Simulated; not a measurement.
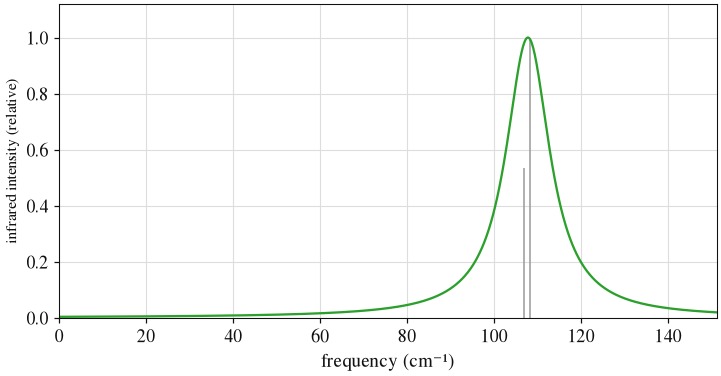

The plot gives the computed infrared spectrum of the zone-centre phonons. Lines are broadened by Lorentzians of 12 cm⁻¹ full width; the spectrum is scaled to its strongest line. These are zero-field (TO) frequencies; inactive modes don't show.

How it was computed, with an electronic-structure code: perturbation theory at the zone centre of a relaxed insulator, optical modes (intensities summed over a level), dielectric tensors and Born charges, a negative frequency is imaginary, spin-unpolarised plane waves. Level: PBEsol.

> For which of these solids was it computed?
A. LaCl₃, P6_3/m (No. 176), 25.8 Å³/atom
B. Li₃As, P6_3/mmc (No. 194), 15.7 Å³/atom
C. AgI, P6_3mc (No. 186), 33.6 Å³/atom

C, AgI: strongest line at 108.4, highest clear line at 108.4 cm⁻¹. The others give: Li₃As, strongest line at 240.3, highest clear line at 437.6 cm⁻¹; LaCl₃, strongest line at 162.8, highest clear line at 187.7 cm⁻¹.

For AgI, limits of the calculation: response not fully shown to be converged on the k mesh.

For Li₃As, limits of the calculation: response not fully shown to be converged on the k mesh.

Timing: 3 timed runs behind this (PBEsol phonon) took 2.6 to 6.7 min of wall time each, on 2 threads of AMD EPYC 7R13 (Zen 3). Launch command of the longest: `dft run input.yaml --threads 2 --pin off --max-ram 20275MiB --backend cpu --events-out ev --progress --plain --runs-dir out`. The hosts were shared, and the program was a development build.
